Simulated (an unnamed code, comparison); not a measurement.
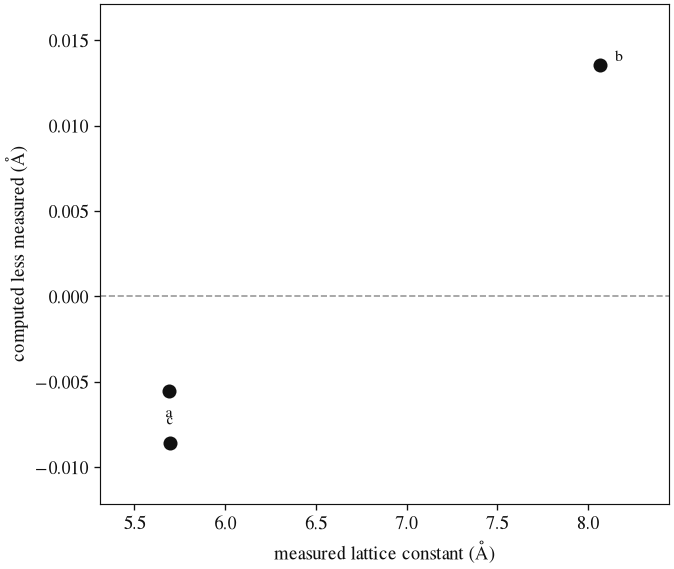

Calculation (unnamed code): density functional and related methods for the ideal system with static nuclei, beside a published experiment.

method PBE+D3(BJ); wave cutoff 420 eV; k mesh 6x6x6.

**Figure.** Comparison of calculated and measured values of the lattice constant for SrNbO₃ (orthorhombic perovskite), space group Pnma (No. 62). The deviations are plotted against the measured values.

The measurement: diffraction, earlier report; powder.

The mean deviation, computed less measured, is 0.000 Å and the mean absolute deviation 0.009 Å. The largest miss is that of b: 8.082 computed against 8.068 Å measured. The values, computed (measured): a 5.684 (5.689); c 5.686 (5.694); b 8.082 (8.068).

Note: measured value quoted from an earlier experiment; about the measurement of a: literature value for a polycrystal; stoichiometric perovskite phase is hard to synthesise; axes not in standard Pnma setting; same quantity; the shorter of the two nearly equal undoubled axes, mapped to Pnma a by size as the paper's exact setting is not stated (the two differ by only 0.005 Å); about the measurement of c: literature value for a polycrystal; stoichiometric perovskite phase is hard to synthesise; axes not in standard Pnma setting; same quantity; the paper's b is the longer undoubled axis, mapped to Pnma c by size as the paper's exact setting is not stated; about the measurement of b: literature value for a polycrystal; stoichiometric perovskite phase is hard to synthesise; axes not in standard Pnma setting; same quantity; the paper's doubled c axis is b in standard Pnma.

Run times: 6 of the runs behind this (unnamed code; inputs of 20 atoms) took 10 s to 5.2 min of wall time each (median 3.4 min), on 8 threads of Intel Xeon at 2.5 GHz (Skylake/Cascade Lake) or Intel Xeon at 2.7 GHz. Among them: PBE single point, 10 s; PBE+D3(BJ) cell relaxation, 3.9 min; PBE cell relaxation, 5.2 min. Each time covers all that its run computed. The hosts were shared, so the times are rough. The unnamed code was a development build.
